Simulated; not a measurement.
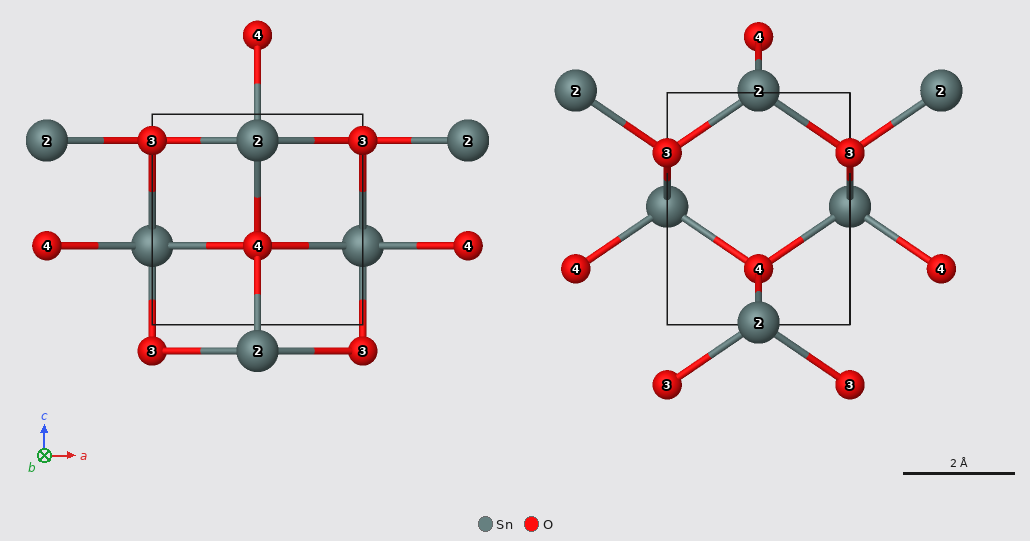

Two geometries of a crystal of SnO (set up in Pmn2_1), drawn at one scale. One is the start of a relaxation, the other its converged end. The picture is a ball-and-stick view of the cell of the calculation, seen along the b axis.

Level of theory: DFT r2SCAN, scalar-relativistic, plane waves, PAW. Set-up: plane-wave cutoff 500 eV; k-point mesh 8 × 6 × 6; occupations gaussian; smearing width 0.02 eV; no spin polarisation; cell and atoms relaxed; force threshold 0.005 eV/Å; at most 80 steps.

**Which one is relaxed?**

The left one is the relaxed one. The largest moves relative to the cell, 0.70 Å, are those of O atoms. Largest moves by element: O 0.70 Å, Sn 0.51 Å. The volume changes by −12.1 %, with a 3.306 → 3.809 Å (+15.2 %), b 5.870 → 4.936 Å (−15.9 %), c 4.196 → 3.807 Å (−9.3 %). Some distances before and after: O–Sn 3.730 → 2.223 Å, O–Sn 2.113 → 2.223 Å. New near contacts form, among them: O–Sn (3.73 → 2.22 Å). Bond angles that change, for instance: Sn–O–Sn 123.2° → 105.4°, O–Sn–O 101.9° → 117.9°, Sn–O–Sn 101.9° → 117.9°. The space group (tolerance 0.01 Å) goes from Pmn2_1 (No. 31) to P4/nmm (No. 129). After 21 accepted moves (25 points after the start) the energy has fallen by 0.300 eV per cell of the calculation. The largest force component goes from 0.041 to 0.00078 eV/Å. The pressure goes from −0.01 to 0.00 GPa. The line search rejected the trial steps at points 10, 20 of the run, counted from 0. At 2 points the geometry stayed and the basis and grid were re-selected for the new cell (energy shift of 0.4 meV per cell of the calculation at most each time).

Limits of the set-up: without a dispersion correction the spacing of layers or molecules that only dispersion holds together is unreliable.
